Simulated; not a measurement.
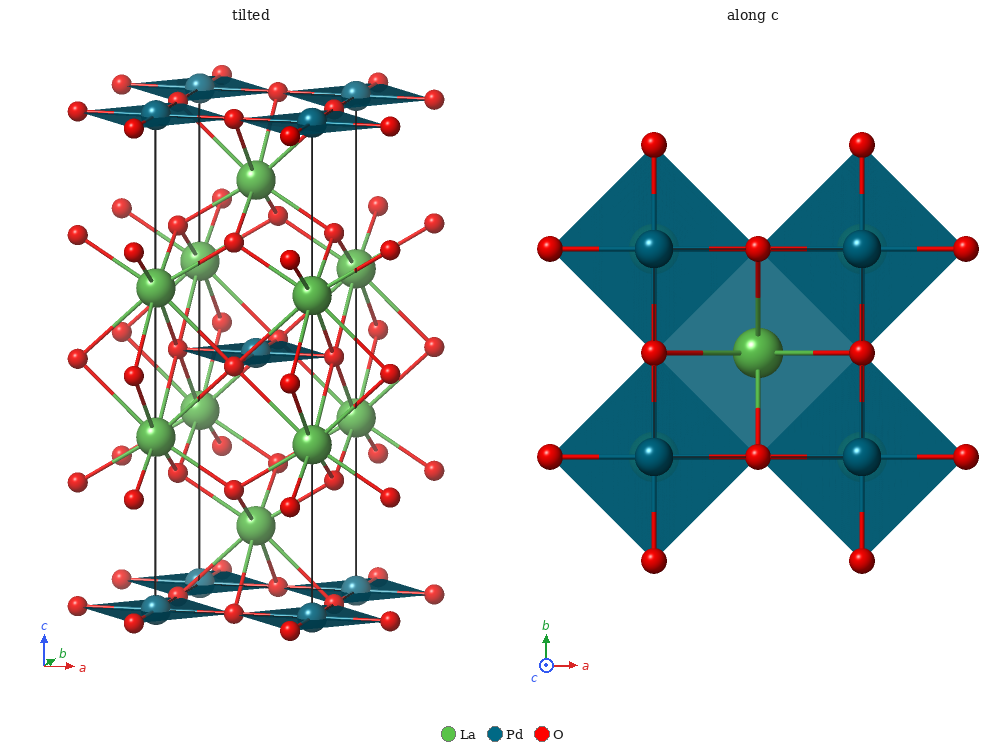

Drawn in the polyhedral manner and seen slightly off an axis and along the c axis. Lines trace the edges of the conventional unit cell. Some atoms of the next cells are drawn as well.

La2PdO4, space group I4/mmm (No. 139), a = 4.067 Å, b = 4.067 Å, c = 12.580 Å, α = 90.00°, β = 90.00°, γ = 90.00°. It goes back to a structure as deposited in the Crystallography Open Database. Earlier steps of the study may have refined or changed the cell and positions. It was the input of a calculation with the program.

This one geometry was computed with an electronic-structure code (DFT, plane waves, PAW) at three levels of theory: PBE with spin-orbit coupling, r2SCAN and PBE. It was relaxed beforehand with r2SCAN.

### Which level gives the highest pressure at this volume, and what does that say about its equilibrium volume?

Highest: PBE with spin-orbit coupling (2.2 GPa) and PBE (2.1 GPa), which points to the largest equilibrium volume. Lowest, with the smallest volume: r2SCAN (0.0 GPa). Levels within 0.5 GPa of each other can't be told apart.

### How does the band gap change with the level of theory?

All levels give a metal.

### Collect the results in a table.

| level | cutoff (eV) | k-mesh of the run's cell | gap (eV) | pressure (GPa) |
| --- | --- | --- | --- | --- |
| PBE with spin-orbit coupling | 420 | 8×8×8 | metal | 2.2 |
| r2SCAN | 500 | 8×8×8 | metal | 0.0 |
| PBE | 420 | 8×8×8 | metal | 2.1 |

Gaps are taken on the k-mesh, the band path or extra points of each run.

Cost: 3 timed runs behind this (inputs of 7 atoms) took 10 to 39 s of wall time each, on 2 threads of AMD EPYC 7R13 (Zen 3), plus one NVIDIA H100 GPU for one of the runs. For example: PBE band structure, 10 s on 2 threads; r2SCAN single point, 13 s on 2 threads. The times give a sense of scale, and aren't a controlled comparison. The hosts were shared with other jobs. The program was a development build.
